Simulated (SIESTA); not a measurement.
## Bi2Te3: 7 runs along one coordinate

System: Bi2Te3 (5 atoms in the cell).
Method: Kohn-Sham DFT of a periodic cell, LDA, PseudoDojo 0.4 standard, converted to PSML, no spin polarisation (SIESTA 5.4.2).

The 7 runs differ only in the geometry, by an even scaling of the cell at fixed fractional positions. The structure derives from an entry of the Crystallography Open Database.

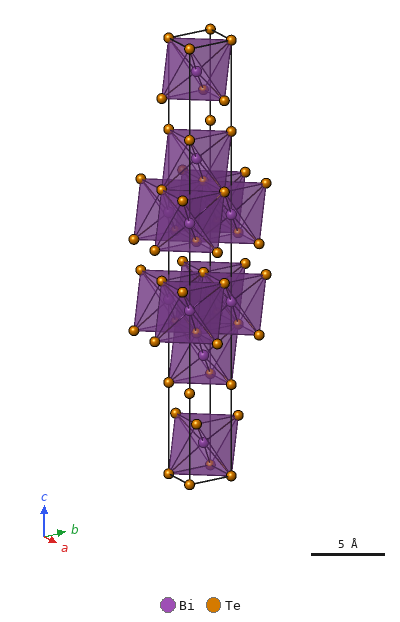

Figure 1. The structure of run 4 (polyhedral view of the cell 3 times as large as that of the calculation, set on its symmetry axes, seen slightly off an axis; polyhedra are completed across the faces of the cell). An atom can appear more than once, as a periodic image.

## Input of run 4
```
SystemName                      Tellurobismuthite
SystemLabel                     Bi2Te3
NumberOfSpecies                 2
NumberOfAtoms                   5
%block ChemicalSpeciesLabel
  1  83 Bi
  2  52 Te
%endblock ChemicalSpeciesLabel

LatticeConstant                 1.0 Ang
%block LatticeVectors
     2.1930000000     1.2661291403    10.1656666667
    -2.1930000000     1.2661291403    10.1656666667
     0.0000000000    -2.5322582807    10.1656666667
%endblock LatticeVectors
AtomicCoordinatesFormat         Fractional
%block AtomicCoordinatesAndAtomicSpecies
     0.6000000000     0.6000000000     0.6000000000  1  Bi
     0.4000000000     0.4000000000     0.4000000000  1  Bi
     0.7905000000     0.7905000000     0.7905000000  2  Te
     0.2095000000     0.2095000000     0.2095000000  2  Te
     0.0000000000     0.0000000000     0.0000000000  2  Te
%endblock AtomicCoordinatesAndAtomicSpecies

%block kgrid.MonkhorstPack
    5   0   0  0.0
    0   5   0  0.0
    0   0   5  0.0
%endblock kgrid.MonkhorstPack
XC.Functional                   LDA
XC.Authors                      PW92
PAO.BasisSize                   DZP
PAO.EnergyShift                 0.003 Ry
Mesh.Cutoff                     500 Ry
OccupationFunction              FD
ElectronicTemperature           0.05 eV
MaxSCFIterations                120
SCF.MustConverge                false
SCF.Mixer.Method                Pulay
SCF.Mixer.Weight                0.25
SCF.Mixer.History               8
SCF.DM.Tolerance                5.0e-05
SCF.H.Tolerance                 1.0e-03 eV
WriteForces                     true
Charge.Mulliken                 end
%block PAO.Basis
  Bi 4
  n=6 0 2
    5.772 0.000
  n=6 1 2
    8.049 0.000
  n=5 2 2
    3.889 0.000
  n=6 2 1
    8.049
  Te 4
  n=5 0 2
    5.613 0.000
  n=5 1 2
    7.253 0.000
  n=4 2 2
    3.260 0.000
  n=5 2 1
    7.253
%endblock PAO.Basis
```

Command:
```bash
siesta Bi2Te3.fdf > Bi2Te3.out 2>&1
```

Run 5 differs from it as follows:
```diff
-     2.1930000000     1.2661291403    10.1656666667
-    -2.1930000000     1.2661291403    10.1656666667
-     0.0000000000    -2.5322582807    10.1656666667
+     2.2075236021     1.2745143459    10.2329909245
+    -2.2075236021     1.2745143459    10.2329909245
+     0.0000000000    -2.5490286918    10.2329909245
```

## Results, with one run withheld

| run | volume per atom (Å³) | free energy per atom, from the lowest run given (meV) | pressure (GPa) | gap on the mesh (eV) |
| --- | --- | --- | --- | --- |
| 1 | 31.839 | 11.35 | 2.69 | 0.16 |
| 2 | 32.517 | 2.95 | 1.32 | 0.18 |
| 3 | 33.194 | 0.00 | 0.11 | 0.19 |
| 4 | 33.871 | 1.90 | −0.98 | 0.21 |
| 5 | 34.549 | ? | ? | ? |
| 6 | 35.226 | 18.23 | −2.81 | 0.23 |
| 7 | 35.904 | 31.77 | −3.57 | 0.24 |

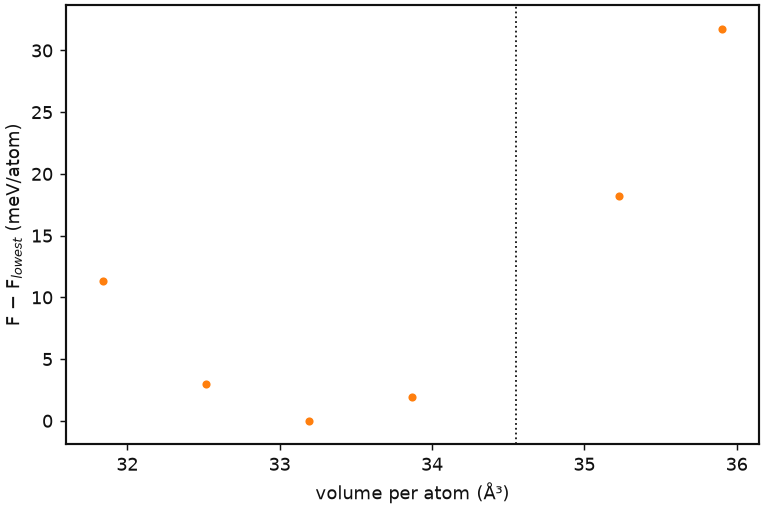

Figure 2. Free energy per atom of the runs given; the dotted line marks run 5.

Estimate the energy of run 5 from the others.

A cubic polynomial in V^(−2/3) (the Birch–Murnaghan form), fitted to the 6 runs given, misses them by under 0.01 meV per atom. With x = V^(−2/3) − 0.09583 Å⁻², it reads F = 1.0362 − 2416.1 x + 1.3796e+06 x² + 4.6308e+06 x³ (meV per atom). At run 5 it gives 8.14 meV per atom, and the run itself gives 8.14. The slope of the fit gives a pressure −dF/dV of −1.95 GPa there, and the run prints −1.94 GPa. The fit has its minimum at 33.254 Å³ per atom, where V d²F/dV² gives 55.7 GPa. Cell shape and fractional positions are held, so this is the stiffness under even scaling; the relaxed bulk modulus wasn't computed and can be far lower in a crystal of layers, chains or molecules like this one. The gap on the mesh goes, without turning, from 0.16 eV in run 1 to 0.24 eV in run 7; run 5 has 0.22 eV. These are gaps of this functional on this mesh, which can miss the band edges; they aren't the measured gap.

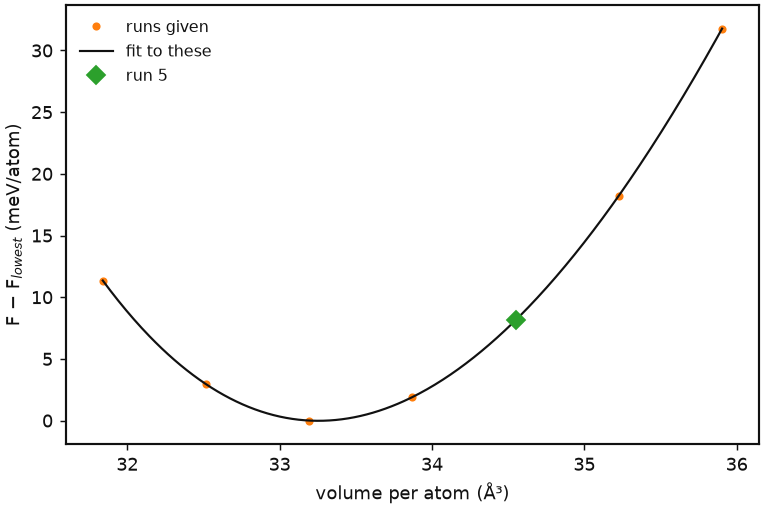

Figure 3. The fit and the withheld run.

## Some lines of the output (run 5)
```
[...]
outcell: Cell volume (Ang**3)        :    172.7444
stepf: Fermi-Dirac step function
siesta: Etot    =    -12997.957174
siesta: FreeEng =    -12997.957256
        iscf     Eharris(eV)        E_KS(eV)     FreeEng(eV)     dDmax    Ef(eV) dHmax(eV)
siesta: E_KS(eV) =           -12998.9366
siesta: E_KS - E_eggbox =    -12998.9366
siesta: Etot    =    -12998.936583
siesta: FreeEng =    -12998.937149
siesta:         Fermi =      -4.293384
siesta: Cell volume =        172.744378 Ang**3
    Orbital volume contribution        =           5.056727 eV
```

Notes: Points of doubt noted for this run: mulliken charges of long orbitals. Spin–orbit coupling is left out, which matters for Bi. With a small basis of atomic orbitals these values can differ much from converged plane-wave results.

Cost: 6 of the runs behind this (LDA single point; inputs of 5 atoms) took 4 to 4.6 min of wall time each (median 4.3 min), on one thread of Arm Neoverse V2. The hosts were shared, so the times are rough.
